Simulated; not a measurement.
```
Mg O H
1.0
    -4.25359    4.25359   -4.25359
     4.25359    4.25359    4.25359
     4.25359   -4.25359   -4.25359
Mg O H
16 16 1
Direct
  0.25101 0.75189 0.00115
  0.99988 0.99450 0.00115
  0.49813 0.74841 0.75053
  0.74424 0.25016 0.00116
  0.25048 0.99903 0.75002
  0.50161 0.50129 0.00114
  0.99987 0.25015 0.74552
  0.74926 0.74841 0.49940
  0.49812 0.99954 0.49940
  0.74874 0.50075 0.75002
  0.99988 0.75189 0.25228
  0.25100 0.25015 0.50289
  0.99988 0.50129 0.50289
  0.74875 0.99902 0.25176
  0.50161 0.25015 0.25228
  0.25548 0.50577 0.25675
  0.25071 0.50099 0.75305
  0.99988 0.75122 0.75031
  0.49881 0.49825 0.50008
  0.73435 0.98463 0.73562
  0.24797 0.74908 0.50008
  0.50094 0.25015 0.75031
  0.99988 0.99932 0.50221
  0.75178 0.50099 0.25198
  0.49881 0.74908 0.24924
  0.74904 0.25015 0.50221
  0.99988 0.51565 0.00115
  0.25071 0.00205 0.25198
  0.99988 0.25016 0.26666
  0.74904 0.75122 0.00115
  0.50094 0.99932 0.00114
  0.26539 0.25016 0.00115
  0.99983 0.25005 0.00112
```

Spin-polarised.

Computed with an electronic-structure code, DFT PBE, scalar-relativistic, plane waves, PAW.

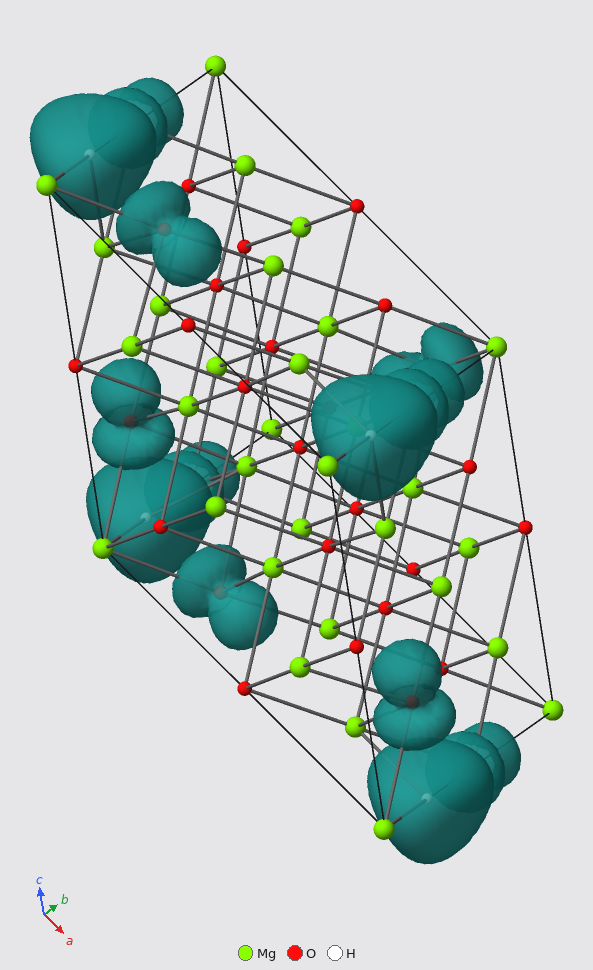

Mg₁₆HO₁₆ (cell with a defect). Isosurfaces of the magnetisation density (up minus down) at +0.015 (teal) and −0.015 e/Å³ (pink), seen slightly off an axis. Sticks mark near contacts.

Describe the spin distribution.

The largest spin moments sit on H: +0.4 μB in one cell of 33 atoms, with smaller moments on other sites: O (up to +0.11 μB): with much of the spin spread outside that site. The cell of the calculation (33 atoms) carries 1.0 μB of net spin moment. Only one sign reaches the isovalue.

Timing: the PBE relaxation behind this (33 atoms in its input) took 66 s of wall time on 4 threads of virtual AMD Turin (Zen 5), with a peak memory of 1.3 GiB. The command was `dft run input.yaml --threads 4 --pin off --max-ram 10240MiB --backend cpu --events-out ev --progress --plain --runs-dir out`. The host was shared, so the time is rough. The program was a development build.
